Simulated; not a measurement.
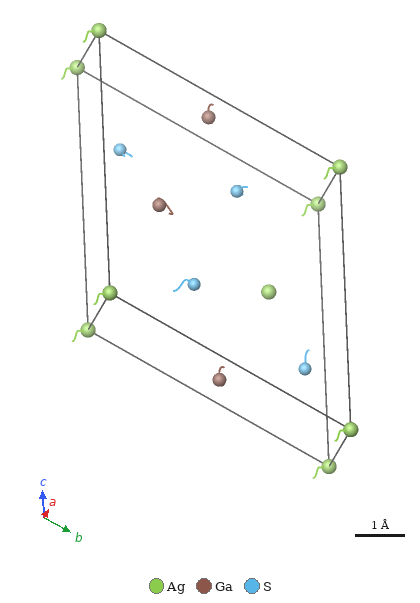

First-principles dynamics of an 8-atom cell of GaAgS$_{2}$ (set up in I-42d), 180 fs long. Lines trace each atom's path, in the colour of its element; spheres stand at the starting positions. Seen from a free direction in the reduced simulation cell.

These are results of DFT, PAW plane waves, PBE, not measurements. Set-up: plane-wave cutoff 420 eV; k-point mesh 3 × 3 × 3; Gaussian smearing 0.1 eV; constant energy (NVE); velocities drawn for 1200 K; time step 3 fs.

The input:
```yaml
crystal:
  lattice:
    - [0.0, 5.704969, -2.8e-07]
    - [5.704969, 0.0, -2.8e-07]
    - [2.85248425, 2.85248425, -5.09602828]
  atoms:
    - { symbol: Ag, position: [0.0, 0.0, 0.0] }
    - { symbol: Ag, position: [0.75, 0.25, 0.5] }
    - { symbol: Ga, position: [0.5, 0.5, 0.0] }
    - { symbol: Ga, position: [0.25, 0.75, 0.5] }
    - { symbol: S, position: [0.375, 0.405, 0.75] }
    - { symbol: S, position: [0.595, 0.125, 0.25] }
    - { symbol: S, position: [0.875, 0.845, 0.75] }
    - { symbol: S, position: [0.155, 0.625, 0.25] }
kpoints:
  mp_grid: { grid: [3, 3, 3] }
magnetization:
  spin_polarized: false
scf:
  occupations: { method: gaussian, width: 0.1 }
hamiltonian:
  pseudopotentials: { kind: paw }
  xc: pbe
basis:
  ecutwfc: 420
md:
  timestep: 3.0
  n_steps: 60
  ensemble: nve
  temperature: 1200.0
  initial_velocities: maxwell_boltzmann
  seed: 545915
```

Run as
```bash
dft run input.yaml --threads 2 --pin off --max-ram 2560MiB --backend cpu --events-out ev --progress --plain --runs-dir out
```

> Describe the motion.

In the second half of the run the atoms are, in the root-mean-square, this far from where they began (common drift taken out): Ag 0.48 Å, S 0.26 Å, Ga 0.25 Å. The run lasts only 180 fs, too short to tell vibration from diffusion. The mean temperature in the second half is 598 K (standard deviation 166 K). The potential energy is still drifting at the end, so the run hasn't reached equilibrium. The potential energy in the second half lies on average 68.4 meV per atom above the first frame. The total energy stays between −0.0045 and 0.46 meV per atom of its start. A straight-line fit has a slope that amounts to +0.077 meV per atom over 180 fs (0.1 % of the mean kinetic energy), and the ripple about it is 0.4 % of the kinetic energy's fluctuation. With a drift under 2 % and a ripple under 7 %, the integration is accurate.

Time and hardware: the run behind this (8 atoms in its input) took 3.8 min of wall time on 2 threads of Arm Neoverse V1. The host was shared, and the program was a development build.
